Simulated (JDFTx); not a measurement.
Geometry relaxation of TiSi (part 3 of 3)

Continued. System: TiSi (Amm2, 2 atoms in the cell). Method: Kohn-Sham DFT of a periodic cell, TPSS, SG15-PBE-1.2, no spin polarisation (JDFTx 1.7.0 (patched build)); cutoff 1088.45 eV, 2×3×3 k-mesh, fermi-dirac of 0.05 eV. The structure derives from a Materials Project entry. The settings are looser than a standard set-up, so the numbers are not reference values.

Geometry of the input (Å; fractional positions):
```
3.7989  0.0000  0.0000
0.0000  1.8067  2.1395
0.0000  -1.8067  2.1395
Ti 0.0000  0.0448  0.0448
Si 0.5000  0.5567  0.5567
```

Output, continued:
```
# Energy components:
   Eewald =      -45.5195710298190832
       EH =       14.3305651148092483
     Eloc =      -40.9865694251533057
      Enl =       -4.6701021684598851
      Exc =       -8.4511578065824207
       KE =       23.6329947212834313
-------------------------------------
     Etot =      -61.6638405939220107
       TS =        0.0004358669497375
-------------------------------------
        F =      -61.6642764608717471

LatticeMinimize: Iter:   8  F: -61.664276460871747  |grad|_K:  1.743e-04  alpha:  1.000e+00  linmin: -9.580e-01

-------- Electronic minimization -----------
Will mix electronic and kinetic density at each iteration.
	FillingsUpdate:  mu: +0.519134072  nElectrons: 16.000000
	FillingsUpdate:  mu: +0.518362070  nElectrons: 16.000000
SCF: Cycle:  0   F: -61.664266450498594   dF: -2.348e-04   |Residual|: 1.605e-02   |deigs|: 2.278e-05
	FillingsUpdate:  mu: +0.518477087  nElectrons: 16.000000
SCF: Cycle:  1   F: -61.664275712562329   dF: -9.262e-06   |Residual|: 7.682e-03   |deigs|: 3.111e-04
	FillingsUpdate:  mu: +0.518742817  nElectrons: 16.000000
[... 5 further cycles ...]
SCF: Cycle:  7   F: -61.664277796724988   dF: -7.772e-10   |Residual|: 1.593e-05   |deigs|: 9.330e-07
	FillingsUpdate:  mu: +0.518711866  nElectrons: 16.000000
SCF: Cycle:  8   F: -61.664277796876263   dF: -1.513e-10   |Residual|: 3.053e-06   |deigs|: 5.283e-06
SCF: Converged (|Delta E|<1.000000e-09 for 2 iters).

Setting wave functions to eigenvectors of Hamiltonian
# Lattice vectors:
R =
[      7.27422            0            0  ]
[            0       3.4592      -3.4592  ]
[            0      3.76123      3.76123  ]
unit cell volume = 189.287

# Strain tensor in Cartesian coordinates:
[     0.013267            0            0  ]
[            0    0.0131905            0  ]
[            0            0    -0.069702  ]

# Stress tensor in Cartesian coordinates [Eh/a0^3]:
[ -5.23863e-06            0            0  ]
[            0 -2.99008e-06            0  ]
[            0            0  -1.4324e-06  ]

# Ionic positions in cartesian coordinates:
ion Ti   0.000000000000000   0.000000000000000   0.381860356487029 1
ion Si   3.637108474989773  -0.000000000000000   4.142894259439896 1

# Forces in Cartesian coordinates:
force Ti   0.000000000000000  -0.000000000000000  -0.000005406137833 1
force Si   0.000000000000000   0.000000000000000   0.000005581814884 1

# Energy components:
   Eewald =      -45.5185064487456046
       EH =       14.3251671267151188
     Eloc =      -40.9815983278523603
      Enl =       -4.6683596685831104
      Exc =       -8.4506381402176878
       KE =       23.6300665415341236
-------------------------------------
     Etot =      -61.6638689171495287
       TS =        0.0004088797267325
-------------------------------------
        F =      -61.6642777968762630

LatticeMinimize: Iter:   9  F: -61.664277796876263  |grad|_K:  2.014e-04  alpha:  1.000e+00  linmin:  1.923e-01

-------- Electronic minimization -----------
Will mix electronic and kinetic density at each iteration.
	FillingsUpdate:  mu: +0.518711866  nElectrons: 16.000000
	FillingsUpdate:  mu: +0.517006916  nElectrons: 16.000000
SCF: Cycle:  0   F: -61.664225110260432   dF: +1.100e-05   |Residual|: 2.883e-02   |deigs|: 6.829e-06
	FillingsUpdate:  mu: +0.517847849  nElectrons: 16.000000
SCF: Cycle:  1   F: -61.664263738992240   dF: -3.863e-05   |Residual|: 5.897e-03   |deigs|: 1.641e-03
	FillingsUpdate:  mu: +0.517526338  nElectrons: 16.000000
[... 5 further cycles ...]
SCF: Cycle:  7   F: -61.664276876204980   dF: -7.523e-10   |Residual|: 4.348e-05   |deigs|: 1.991e-06
	FillingsUpdate:  mu: +0.517593340  nElectrons: 16.000000
SCF: Cycle:  8   F: -61.664276876446635   dF: -2.417e-10   |Residual|: 4.755e-06   |deigs|: 2.106e-06
SCF: Converged (|Delta E|<1.000000e-09 for 2 iters).

Setting wave functions to eigenvectors of Hamiltonian
LatticeMinimize: 	Wolfe criterion not satisfied: alpha: 1  (E-E0)/|gdotd0|: 0.623645  gdotd/gdotd0: -2.24966 (taking cubic step)

-------- Electronic minimization -----------
Will mix electronic and kinetic density at each iteration.
	FillingsUpdate:  mu: +0.517593340  nElectrons: 16.000000
	FillingsUpdate:  mu: +0.518800247  nElectrons: 16.000000
SCF: Cycle:  0   F: -61.664255605483497   dF: +2.840e-06   |Residual|: 1.962e-02   |deigs|: 5.079e-06
	FillingsUpdate:  mu: +0.518225493  nElectrons: 16.000000
SCF: Cycle:  1   F: -61.664272662090049   dF: -1.706e-05   |Residual|: 3.910e-03   |deigs|: 1.096e-03
	FillingsUpdate:  mu: +0.518420549  nElectrons: 16.000000
[... 5 further cycles ...]
SCF: Cycle:  7   F: -61.664278024686247   dF: -1.858e-10   |Residual|: 2.132e-05   |deigs|: 1.340e-06
	FillingsUpdate:  mu: +0.518367278  nElectrons: 16.000000
SCF: Cycle:  8   F: -61.664278024780103   dF: -9.386e-11   |Residual|: 8.393e-06   |deigs|: 3.734e-06
SCF: Converged (|Delta E|<1.000000e-09 for 2 iters).

Setting wave functions to eigenvectors of Hamiltonian
# Lattice vectors:
R =
[      7.27649            0            0  ]
[            0      3.45994     -3.45994  ]
[            0      3.76152      3.76152  ]
unit cell volume = 189.402

# Strain tensor in Cartesian coordinates:
[    0.0135837            0            0  ]
[            0    0.0134089            0  ]
[            0            0   -0.0696282  ]

# Stress tensor in Cartesian coordinates [Eh/a0^3]:
[ -2.60541e-07            0            0  ]
[            0  3.98488e-07            0  ]
[            0            0  4.15436e-07  ]

# Ionic positions in cartesian coordinates:
ion Ti   0.000000000000000  -0.000000000000000   0.381841403133427 1
ion Si   3.638245137353294  -0.000000000000000   4.143272201541336 1

# Forces in Cartesian coordinates:
force Ti   0.000000000000000  -0.000000000000000  -0.000000189795316 1
force Si   0.000000000000000  -0.000000000000000   0.000002724009201 1

# Energy components:
   Eewald =      -45.5085794097387932
       EH =       14.3292692096298975
     Eloc =      -40.9947534922381038
      Enl =       -4.6684666476272225
      Exc =       -8.4501592882045156
       KE =       23.6288208371606387
-------------------------------------
     Etot =      -61.6638687910181105
       TS =        0.0004092337619888
-------------------------------------
        F =      -61.6642780247801028

LatticeMinimize: Iter:  10  F: -61.664278024780103  |grad|_K:  2.063e-05  alpha:  3.082e-01  linmin:  1.468e-01

-------- Electronic minimization -----------
Will mix electronic and kinetic density at each iteration.
	FillingsUpdate:  mu: +0.518367278  nElectrons: 16.000000
	FillingsUpdate:  mu: +0.518408899  nElectrons: 16.000000
SCF: Cycle:  0   F: -61.664278013604253   dF: -4.673e-08   |Residual|: 4.730e-04   |deigs|: 2.331e-06
	FillingsUpdate:  mu: +0.518394120  nElectrons: 16.000000
SCF: Cycle:  1   F: -61.664278025337680   dF: -1.173e-08   |Residual|: 1.624e-04   |deigs|: 2.047e-05
	FillingsUpdate:  mu: +0.518394019  nElectrons: 16.000000
SCF: Cycle:  2   F: -61.664278027330376   dF: -1.993e-09   |Residual|: 1.092e-04   |deigs|: 4.837e-06
	FillingsUpdate:  mu: +0.518391344  nElectrons: 16.000000
SCF: Cycle:  3   F: -61.664278027782025   dF: -4.516e-10   |Residual|: 2.988e-05   |deigs|: 3.915e-06
	FillingsUpdate:  mu: +0.518391548  nElectrons: 16.000000
SCF: Cycle:  4   F: -61.664278027806610   dF: -2.458e-11   |Residual|: 1.947e-05   |deigs|: 1.259e-06
SCF: Converged (|Delta E|<1.000000e-09 for 2 iters).

Setting wave functions to eigenvectors of Hamiltonian
# Lattice vectors:
R =
[       7.2766            0            0  ]
[            0       3.4599      -3.4599  ]
[            0      3.76137      3.76137  ]
unit cell volume = 189.395

# Strain tensor in Cartesian coordinates:
[    0.0135992            0            0  ]
[            0    0.0133956            0  ]
[            0            0   -0.0696655  ]

# Stress tensor in Cartesian coordinates [Eh/a0^3]:
[ -3.22634e-07            0            0  ]
[            0  -1.3597e-08            0  ]
[            0            0 -1.12213e-08  ]

# Ionic positions in cartesian coordinates:
ion Ti   0.000000000000000  -0.000000000000000   0.381813467506150 1
ion Si   3.638300700215945  -0.000000000000000   4.143118354474737 1

# Forces in Cartesian coordinates:
force Ti   0.000000000000000   0.000000000000000  -0.000004896127227 1
force Si   0.000000000000000   0.000000000000000   0.000001975352059 1

# Energy components:
   Eewald =      -45.5089766335517822
       EH =       14.3292421878564120
     Eloc =      -40.9943733061207709
      Enl =       -4.6684708760592635
      Exc =       -8.4501892847726410
       KE =       23.6288993882597218
-------------------------------------
     Etot =      -61.6638685243883060
       TS =        0.0004095034183024
-------------------------------------
        F =      -61.6642780278066098

LatticeMinimize: Iter:  11  F: -61.664278027806610  |grad|_K:  1.157e-05  alpha:  1.000e+00  linmin: -3.031e-01
LatticeMinimize: Converged (|Delta F|<1.000000e-06 for 2 iters).

Dumping 'run.eigStats' ...
	eMin: -1.593861 at state 0 ( [ +0.000000 +0.000000 +0.000000 ] spin 0 )
	HOMO: +0.517782 at state 2 ( [ +0.000000 +0.333333 +0.333333 ] spin 0 )
	mu  : +0.518392
	LUMO: +0.529935 at state 4 ( [ +0.500000 +0.000000 +0.000000 ] spin 0 )
	eMax: +0.846778 at state 5 ( [ +0.500000 +0.000000 +0.333333 ] spin 0 )
	HOMO-LUMO gap: +0.012152
	Optical gap  : +0.032453 at state 2 ( [ +0.000000 +0.333333 +0.333333 ] spin 0 )
Done!
```

Trajectory as extended XYZ (Å, eV, eV/Å), 12 frames, from step=0 to step=11:
```
2
Lattice="3.7989 0.0000 0.0000 0.0000 1.8067 2.1395 0.0000 -1.8067 2.1395" Properties=species:S:1:pos:R:3:forces:R:3 step=0 energy=-1677.84554
Ti    0.0000    0.0000    0.1919    0.0000   0.0000   0.0586
Si    1.8995    0.0000    2.3819    0.0000   0.0000  -0.0586
2
Lattice="3.8076 0.0000 0.0000 0.0000 1.8089 2.1171 0.0000 -1.8089 2.1171" Properties=species:S:1:pos:R:3:forces:R:3 step=1 energy=-1677.87985
Ti    0.0000    0.0000    0.1916    0.0000   0.0000   0.0638
Si    1.9038    0.0000    2.3552    0.0000   0.0000  -0.0638
2
Lattice="3.8680 0.0000 0.0000 0.0000 1.8252 1.9600 0.0000 -1.8252 1.9600" Properties=species:S:1:pos:R:3:forces:R:3 step=2 energy=-1677.96648
Ti    0.0000    0.0000    0.1929    0.0000   0.0000   0.0409
Si    1.9340    0.0000    2.1650    0.0000   0.0000  -0.0408
2
Lattice="3.8580 0.0000 0.0000 0.0000 1.8458 1.9738 0.0000 -1.8458 1.9738" Properties=species:S:1:pos:R:3:forces:R:3 step=3 energy=-1677.96963
Ti    0.0000    0.0000    0.2035    0.0000   0.0000  -0.0206
Si    1.9290    0.0000    2.1709    0.0000   0.0000   0.0206
2
Lattice="3.8459 0.0000 0.0000 0.0000 1.8410 1.9723 0.0000 -1.8410 1.9723" Properties=species:S:1:pos:R:3:forces:R:3 step=4 energy=-1677.97013
Ti    0.0000    0.0000    0.2004    0.0000   0.0000  -0.0013
Si    1.9230    0.0000    2.1722    0.0000   0.0000   0.0015
2
Lattice="3.8492 0.0000 0.0000 0.0000 1.8412 1.9732 0.0000 -1.8412 1.9732" Properties=species:S:1:pos:R:3:forces:R:3 step=5 energy=-1677.97017
Ti    0.0000    0.0000    0.2003    0.0000   0.0000  -0.0005
Si    1.9246    0.0000    2.1734    0.0000   0.0000   0.0004
2
Lattice="3.8515 0.0000 0.0000 0.0000 1.8374 1.9775 0.0000 -1.8374 1.9775" Properties=species:S:1:pos:R:3:forces:R:3 step=6 energy=-1677.97027
Ti    0.0000    0.0000    0.2004    0.0000   0.0000   0.0018
Si    1.9258    0.0000    2.1786    0.0000   0.0000  -0.0019
2
Lattice="3.8501 0.0000 0.0000 0.0000 1.8355 1.9821 0.0000 -1.8355 1.9821" Properties=species:S:1:pos:R:3:forces:R:3 step=7 energy=-1677.97038
Ti    0.0000    0.0000    0.2012    0.0000   0.0000   0.0001
Si    1.9251    0.0000    2.1832    0.0000   0.0000   0.0001
2
Lattice="3.8505 0.0000 0.0000 0.0000 1.8338 1.9858 0.0000 -1.8338 1.9858" Properties=species:S:1:pos:R:3:forces:R:3 step=8 energy=-1677.97044
Ti    0.0000    0.0000    0.2016    0.0000   0.0000   0.0000
Si    1.9252    0.0000    2.1873    0.0000   0.0000   0.0000
2
Lattice="3.8494 0.0000 0.0000 0.0000 1.8305 1.9904 0.0000 -1.8305 1.9904" Properties=species:S:1:pos:R:3:forces:R:3 step=9 energy=-1677.97048
Ti    0.0000    0.0000    0.2021    0.0000   0.0000  -0.0003
Si    1.9247    0.0000    2.1923    0.0000   0.0000   0.0003
2
Lattice="3.8506 0.0000 0.0000 0.0000 1.8309 1.9905 0.0000 -1.8309 1.9905" Properties=species:S:1:pos:R:3:forces:R:3 step=10 energy=-1677.97049
Ti    0.0000    0.0000    0.2021    0.0000   0.0000   0.0000
Si    1.9253    0.0000    2.1925    0.0000   0.0000   0.0001
2
Lattice="3.8506 0.0000 0.0000 0.0000 1.8309 1.9904 0.0000 -1.8309 1.9904" Properties=species:S:1:pos:R:3:forces:R:3 step=11 energy=-1677.97049
Ti    0.0000    0.0000    0.2020    0.0000   0.0000  -0.0003
Si    1.9253    0.0000    2.1924    0.0000   0.0000   0.0001
```

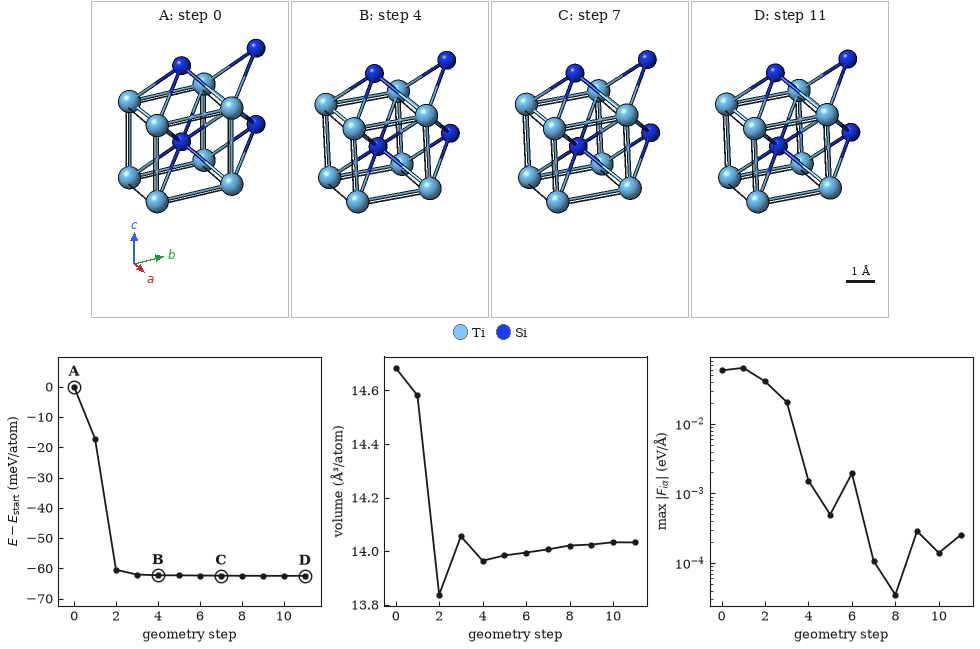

**Figure 1.** Frames of the relaxation (ball-and-stick view of the cell of the calculation, repeated 1 × 2 × 2, seen slightly off an axis) above the curves, on which the letters mark them (steps are counted from 0).

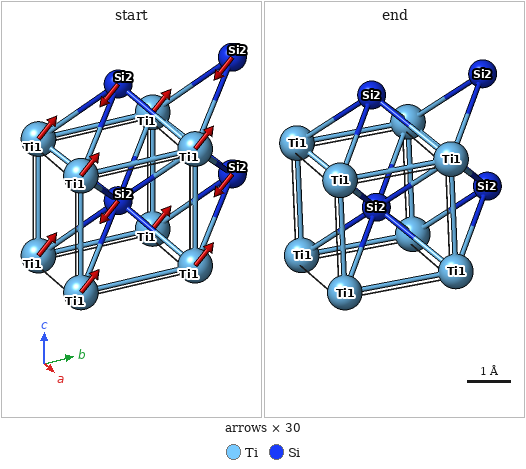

**Figure 2.** Before (left) and after (right) the relaxation, at one scale (ball-and-stick view of the cell of the calculation, repeated 1 × 2 × 2, seen slightly off an axis). The red arrows give the displacements (without the part carried along by the change of the cell), magnified 30 times. The largest moves relative to the cell, 0.024 Å, are those of Ti1 and Si2. By element the largest moves are Ti 0.024 Å, Si 0.024 Å. The volume changes by −4.4 %, with a 3.799 → 3.851 Å (+1.4 %), b = c 2.800 → 2.704 Å (−3.4 %), α 80.4° → 85.2°. Among the contacts that change: Ti1–Si2 2.899 → 2.769 Å, Ti1–Ti1 2.800 → 2.704 Å. The space group (tolerance 0.01 Å) goes from Amm2 (No. 38) to Cmmm (No. 65). The energy falls by 62.5 meV per atom in 11 geometry steps. Largest force component: 0.059 eV/Å at the start, 0.00025 eV/Å at the end. (Atoms are counted from 1 in the order of the input.)

Results in brief:

```csv
quantity,value
outcome,converged
space group (tolerance 0.01 Å),Amm2 (38) → Cmmm (65)
electrons treated,16
free energy,−1677.9705 eV
Fermi energy,14.106 eV
gap on the k-point mesh,none (metallic)
pressure,0.00 GPa
final volume,28.07 Å³
largest force (length of the vector) at the end,under 0.001 eV/Å
final cell,"a = 3.851 Å, b = 2.704 Å, c = 2.704 Å, α = 85.22°, β = 90.00°, γ = 90.00°"
hardware,"1 thread of AMD EPYC (Zen 5), 32 GiB of memory available, shared host"
```

Remarks:

Settings noted for this run: functional set to TPSS. The settings depart from the standard set-up of this series, which can bear on the numbers. Points of doubt noted for this run: coarse mesh; metagga forces on grid.
